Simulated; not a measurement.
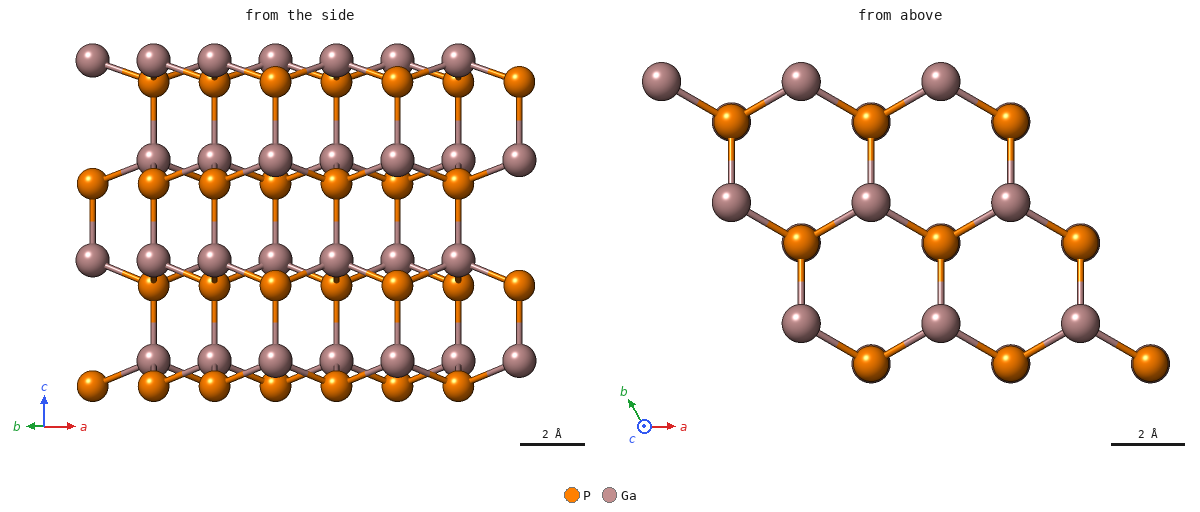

A ball-and-stick picture of a periodic slab, seen from the side and from above. The surface normal points up in side views; the vacuum is left out. 3×3 cells are drawn in the plane, with atoms at the edges repeated.

The cell holds 4 Ga, 4 P. The slab was cut from bulk GaP (P6_3mc).

### How is each face terminated?

The top face ends in Ga, the bottom face in P. The faces differ, so the slab can carry a dipole.

### What is the thickness of the slab?

About 10 Å from the lowest to the highest atom.

### What is the order of the atomic planes, starting from the top?

Eight planes: Ga / P / Ga / P / Ga / P / Ga / P.

### Along which plane was the crystal cut?

(0 0 1).

The numbers come from DFT PBEsol, scalar-relativistic, plane waves, PAW, using plane waves up to 420 eV, k-grid 9×9×1, Gaussian smearing of 0.05 eV, no spin polarisation.

### Give the work function of each face.

3.55 eV at the top and 6.26 eV at the bottom.

Provenance: a structure based on an entry of the Materials Project, from which, or from its relaxed cell, a slab was cut. The atoms were relaxed in a fixed cell with the program, DFT PBEsol, scalar-relativistic, plane waves, PAW, but for four held in place.

Some atoms or directions were held in place while the rest relaxed, and force components of up to 0.6 eV/Å remain.

Timing: a run of the PBEsol relaxation behind this (8 atoms in its input) needed 25 s of wall time on 2 threads of Intel Xeon 6975P-C (Granite Rapids), with a peak memory of 0.68 GiB. Launch command: `dft run input.yaml --threads 2 --pin off --max-ram 5120MiB --backend cpu --events-out ev --progress --plain --runs-dir out`. The host was shared, and the program was a development build.
